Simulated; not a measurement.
YSi2, space group P6/mmm (No. 191), a = 4.075 Å, b = 4.075 Å, c = 3.990 Å, α = 90.00°, β = 90.00°, γ = 120.00°

```csv
site,Wyckoff,x,y,z
Y,1a,0.0000,0.0000,0.0000
Si,2d,0.3333,0.6667,0.5000
```

Geometry: the structure of a calculation's input, shown in its standard cell.

> Describe the coordination of Y.

YSi12: a strongly distorted hexagonal prism (coordination number 12, S = 5.63; next best cuboctahedron, S = 12.6). Bonds: 12 × Y–Si 3.08 Å. The next neighbour, not counted, lies at 3.99 Å.

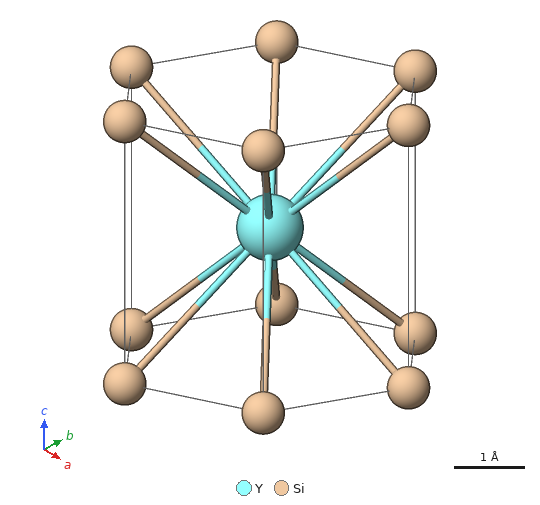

The polyhedron about Y. The shape measure S (0 to 100) is the computed least-squares distance from an ideal polyhedron; S = 0 means ideal.

Timing: the run behind this (3 atoms in its input) took 28 s (wall time) on one thread (processor not recorded). The program was a development build.
